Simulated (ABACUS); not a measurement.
# Energy of Sr along an even scaling of the cell

System: Sr (Im-3m, 1 atom in the cell).
Method: Kohn-Sham DFT of a periodic cell, PBE, PseudoDojo NC SR 0.4.1 PBE standard, no spin polarisation (ABACUS 3.10.1).

The 7 runs differ only in the geometry, by an even scaling of the cell at fixed fractional positions. The structure derives from an entry of the Crystallography Open Database.

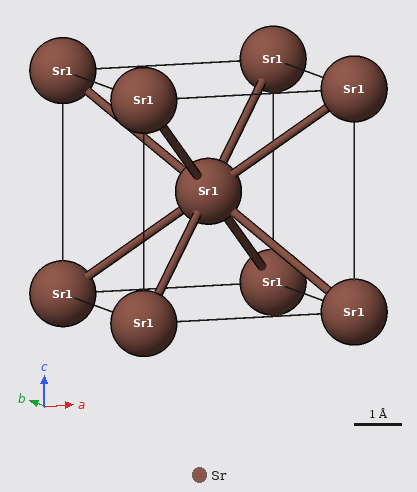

Figure 1. The structure of run 4 (ball-and-stick view of the cell 2 times as large as that of the calculation, set on its symmetry axes, seen slightly off an axis; atoms are numbered from 1 in the order of the input).

**Input of run 4**
```
INPUT_PARAMETERS
suffix              Sr
calculation         scf
basis_type          pw
pseudo_dir          ./
symmetry            1
dft_functional      pbe
ecutwfc             68
pseudo_rcut         10
nspin               1
nbands              9
ks_solver           dav
smearing_method     fd
smearing_sigma      0.00367493
scf_thr             1e-08
scf_nmax            100
mixing_type         broyden
mixing_beta         0.7
cal_force           1
cal_stress          1
kpar                4
```

**File STRU of run 4**
```
ATOMIC_SPECIES
Sr 87.6200 Sr.upf

LATTICE_CONSTANT
1.8897261246

LATTICE_VECTORS
-2.4350000000 2.4350000000 2.4350000000
2.4350000000 -2.4350000000 2.4350000000
2.4350000000 2.4350000000 -2.4350000000

ATOMIC_POSITIONS
Direct

Sr
0.0
1
0.0000000000 0.0000000000 0.0000000000 1 1 1
```

**File KPT of run 4**
```
K_POINTS
0
Gamma
8 8 8 0 0 0
```

Command:
```bash
OMP_NUM_THREADS=1 mpirun -np 4 abacus > log
```

Run 6 differs from it as follows:
```diff
--2.4350000000 2.4350000000 2.4350000000
-2.4350000000 -2.4350000000 2.4350000000
-2.4350000000 2.4350000000 -2.4350000000
+-2.4670431483 2.4670431483 2.4670431483
+2.4670431483 -2.4670431483 2.4670431483
+2.4670431483 2.4670431483 -2.4670431483
```

**Results, with one run withheld**

| run | volume per atom (Å³) | free energy per atom, from the lowest run given (meV) | pressure (GPa) |
| --- | --- | --- | --- |
| 1 | 54.286 | 0.00 | −0.06 |
| 2 | 55.441 | 1.32 | −0.29 |
| 3 | 56.596 | 4.26 | −0.50 |
| 4 | 57.751 | 8.63 | −0.69 |
| 5 | 58.906 | 14.30 | −0.86 |
| 6 | 60.061 | ? | ? |
| 7 | 61.216 | 28.97 | −1.16 |

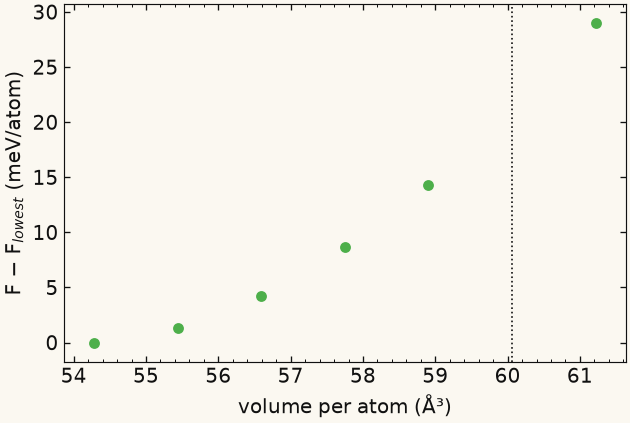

Figure 2. Free energy per atom of the runs given; the dotted line marks run 6.

What should run 6 give?

A cubic polynomial in V^(−2/3) (the Birch–Murnaghan form), fitted to the 6 runs given, misses them by under 0.01 meV per atom. With x = V^(−2/3) − 0.06729 Å⁻², it reads F = 6.721 − 4996.2 x + 9.1626e+05 x² + 1.6284e+06 x³ (meV per atom). At run 6 it gives 21.12 meV per atom, and the run itself gives 21.11. The slope of the fit gives a pressure −dF/dV of −1.02 GPa there, and the run prints −1.02 GPa. The fit has no minimum inside this range.

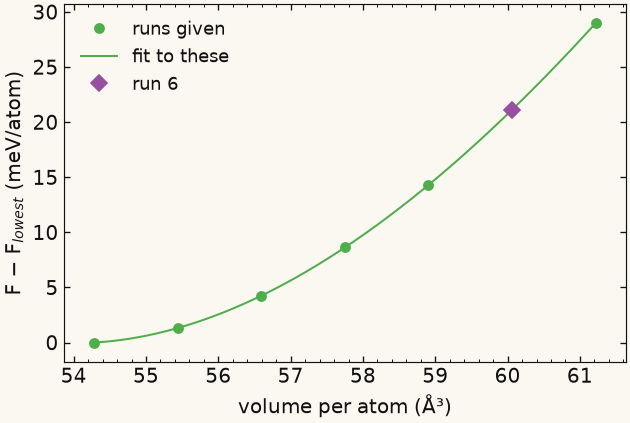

Figure 3. The fit and the withheld run.

**Some lines of the output (run 6)**
```
[...]
                          Volume (Bohr^3) = 405.31
                             Volume (A^3) = 60.0606
 E_Fermi        0.3362908408         4.5754716207
 E_Fermi        0.3351428796         4.5598528061
 E_Fermi        0.3345510992         4.5518012214
 E_Fermi        0.3345379131         4.5516218149
 E_Fermi        0.3345307177         4.5515239167
 E_KS(sigma->0) -68.4652557090       -931.5175926692
 E_Fermi        0.3345324210         4.5515470917
 final etot is -931.52306372 eV
 EFERMI = 4.5515470917 eV
 TOTAL-PRESSURE: -10.214089 KBAR
 !FINAL_ETOT_IS -931.5230637248885159 eV
```

Time and hardware: 7 timed runs behind this (PBE equation of state) took 11 to 17 s of wall time each (median 13 s), on 4 MPI ranks of AMD EPYC 7571. The hosts were shared with other jobs.
